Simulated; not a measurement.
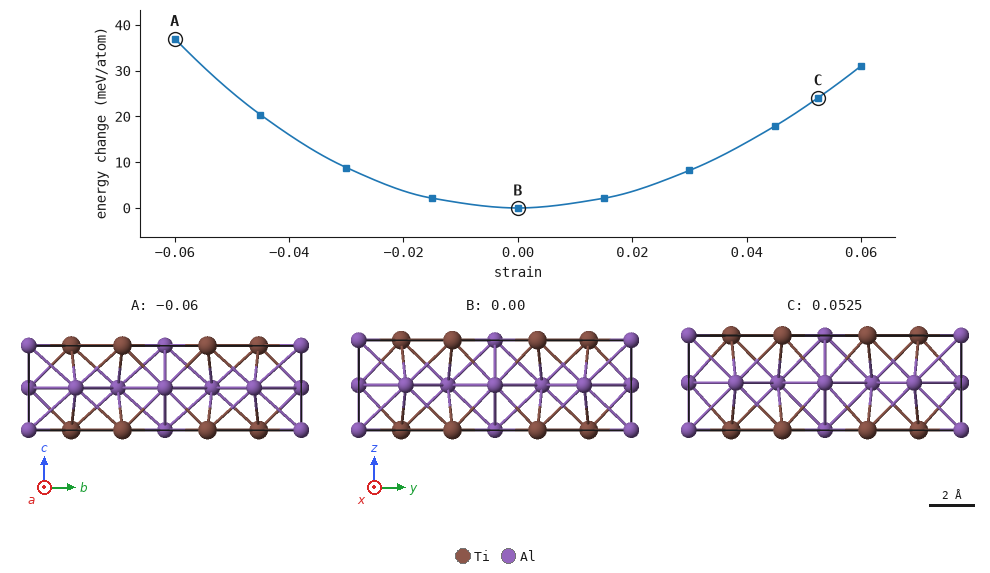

A scan of solid TiAl2 (Cmmm): the cell is strained along z alone, with the atoms kept at their fractional coordinates. x, y and z are the Cartesian axes of the input. The lettered frames are marked on the plot. Style: ball-and-stick. Shown: the conventional cell (2 times the calculation's cell), repeated 1 × 1 × 1 with one cell outlined, along the a axis. Lengths and directions refer to the drawn axes.

Method: DFT PBE, scalar-relativistic, plane waves, PAW. Set-up: plane-wave cutoff 420 eV; k-point mesh 12 × 12 × 12; occupations gaussian; smearing width 0.15 eV; no spin polarisation. Energies (free energies at the smearing named) are counted from the relaxed crystal.

Q: Read off the main features of the energy profile.

A: Of the computed points the lowest is at the strain 0.00, 0.0 meV/atom. At the ends of the scan the energy is 37.0 meV/atom (−0.06) and 31.0 meV/atom (0.06). The curvature at zero strain, (1/V) d²E/dε², is about 190 GPa; it is C₃₃ with clamped ions. The distortion keeps the space group Cmmm. At the strain −0.06 the cell of the drawing goes c 4.008 → 3.767 Å.

The computed points:

```
 strain  energy change (meV/atom)
−0.0600                      37.0
−0.0450                      20.4
−0.0300                       8.8
−0.0150                       2.1
 0.0000                       0.0
 0.0150                       2.1
 0.0300                       8.2
 0.0450                      17.9
 0.0525                      24.1
 0.0600                      31.0
```

Time and hardware: 10 of the runs behind this (PBE single point; inputs of 6 atoms) took 25 to 31 s of wall time each (median 27 s), on one thread of AMD EPYC 7R43 (Zen 3). Launch command: `dft run input.yaml --threads 1 --pin off --max-ram 2560MiB --backend cpu --events-out ev --progress --plain --runs-dir out`. The hosts were shared with other jobs. The program was a development build.
